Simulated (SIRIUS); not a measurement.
# Energy of InAs along an even scaling of the cell

System: InAs (4 atoms in the cell).
Method: Kohn-Sham DFT of a periodic cell, PBEsol, dojo-sr-pbesol-0.4.1-standard, no spin polarisation (SIRIUS 7.12.0).

The 7 runs differ only in the geometry, by an even scaling of the cell at fixed fractional positions. The structure derives from a Materials Project entry.

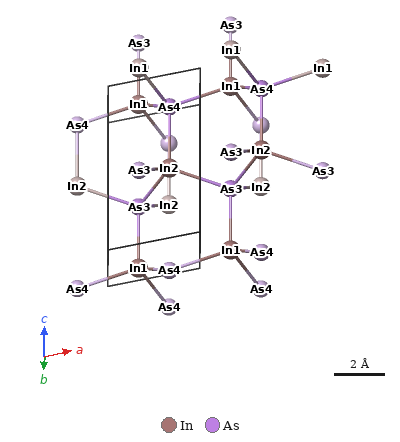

Figure 1. The structure of run 4 (ball-and-stick view of the cell of the calculation, repeated 2 × 1 × 1, seen at an oblique angle; neighbours outside the cell are drawn fainter; atoms are numbered from 1 in the order of the input). An atom can appear more than once, as a periodic image.

## Input of run 4
```
{
  "control": {
    "processing_unit": "cpu",
    "verbosity": 2,
    "num_bands_to_print": 39,
    "print_forces": true,
    "print_stress": true
  },
  "parameters": {
    "electronic_structure_method": "pseudopotential",
    "xc_functionals": ["XC_GGA_X_PBE_SOL", "XC_GGA_C_PBE_SOL"],
    "gk_cutoff": 9.2,
    "pw_cutoff": 18.4,
    "ngridk": [7, 7, 4],
    "shiftk": [0, 0, 0],
    "smearing": "fermi_dirac",
    "smearing_width": 0.0018374661,
    "num_bands": 39,
    "num_mag_dims": 0,
    "num_dft_iter": 100,
    "energy_tol": 1e-08,
    "density_tol": 1e-06
  },
  "iterative_solver": {
    "type": "davidson",
    "min_tolerance": 1e-10
  },
  "mixer": {
    "type": "anderson",
    "beta": 0.7,
    "max_history": 8
  },
  "settings": {
    "tol_ne": 1e-10,
    "pseudo_grid_cutoff": 6.5
  },
  "unit_cell": {
    "lattice_vectors": [
      [8.147364647739, 0.0, 0.0],
      [-4.073682323964, 7.055824758834, 0.0],
      [0.0, 0.0, 13.395863302396]
    ],
    "atom_coordinate_units": "lattice",
    "atom_types": ["In", "As"],
    "atom_files": {
      "In": "In.json",
      "As": "As.json"
    },
    "atoms": {
      "In": [
        [0.3333333333, 0.6666666667, 0.00058814],
        [0.6666666667, 0.3333333333, 0.50058814]
      ],
      "As": [
        [0.3333333333, 0.6666666667, 0.37491186],
        [0.6666666667, 0.3333333333, 0.87491186]
      ]
    }
  }
}
```

Command:
```bash
upf_to_json In.upf
upf_to_json As.upf
OMP_NUM_THREADS=4 sirius.scf --input=sirius.json --output=out.json --task=0
```

Run 3 differs from it as follows:
```diff
-      [8.147364647739, 0.0, 0.0],
-      [-4.073682323964, 7.055824758834, 0.0],
-      [0.0, 0.0, 13.395863302396]
+      [8.09268270055, 0.0, 0.0],
+      [-4.046341350275, 7.00846880343, 0.0],
+      [0.0, 0.0, 13.30595547054]
```

## Results, with one run withheld

```tsv
run	volume per atom (Å³)	free energy per atom, from the lowest run given (meV)	pressure (GPa)
1	26.817	13.30	3.24
2	27.387	4.29	1.84
3	27.958	?	?
4	28.529	0.00	−0.55
5	29.099	3.74	−1.54
6	29.670	10.84	−2.43
7	30.240	20.92	−3.22
```

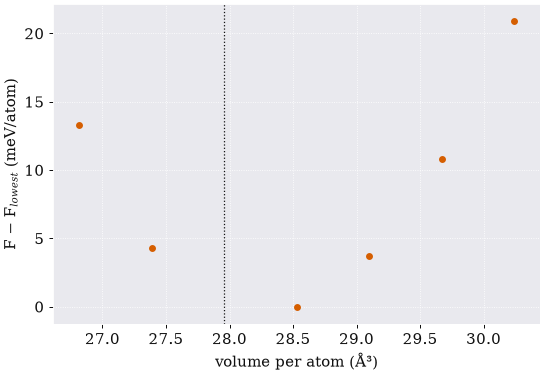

Figure 2. Free energy per atom of the runs given; the dotted line marks run 3.

What should run 3 give?

A cubic polynomial in V^(−2/3) (the Birch–Murnaghan form), fitted to the 6 runs given, misses them by under 0.01 meV per atom. With x = V^(−2/3) − 0.10698 Å⁻², it reads F = 0.18309 − 1587.7 x + 9.3756e+05 x² + 3.2769e+06 x³ (meV per atom). At run 3 it gives 0.03 meV per atom, and the run itself gives 0.03. The slope of the fit gives a pressure −dF/dV of 0.58 GPa there, and the run prints 0.58 GPa. The fit has its minimum at 28.244 Å³ per atom, where V d²F/dV² gives 55.4 GPa. Cell shape and fractional positions are held, so this is the stiffness under even scaling; the relaxed bulk modulus wasn't computed.

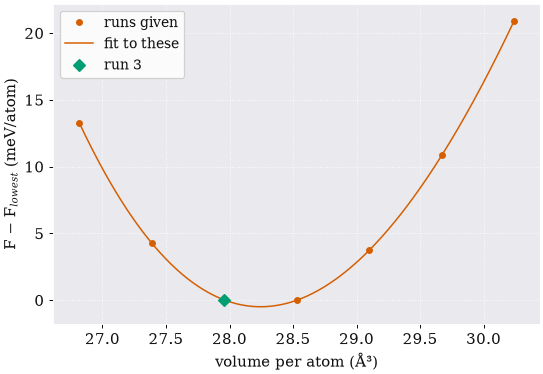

Figure 3. The fit and the withheld run.

## Some lines of the output (run 3)
```
[...]
[find] Free energy (E-TS)             :    -344.48860434 (Ha),    -688.97720868 (Ry)
[find] Efermi                         :       0.28955635
[find] Total energy                   :    -344.48856142 (Ha),    -688.97712283 (Ry)
[find] Free energy (E-TS)             :    -344.48860435 (Ha),    -688.97720869 (Ry)
[find] Efermi                         :       0.28955639
[find] Total energy                   :    -344.48856142 (Ha),    -688.97712284 (Ry)
[find] Free energy (E-TS)             :    -344.48860435 (Ha),    -688.97720870 (Ry)
[find] Efermi                         :       0.28955648
[find] Efermi                         :       0.28955654
[find] Efermi                         :       0.28955657
[find] Efermi                         :       0.28955650
[find] Efermi                         :       0.28955665
[find] Efermi                         :       0.28955653
[find] Efermi                         :       0.28955652
```

Time and hardware: 7 timed runs behind this (PBEsol single point; inputs of 4 atoms) took 51 to 95 s of wall time each (median 75 s), on 4 threads of Intel Xeon Platinum 8559C (Emerald Rapids). The hosts were shared with other jobs, which can slow a run.
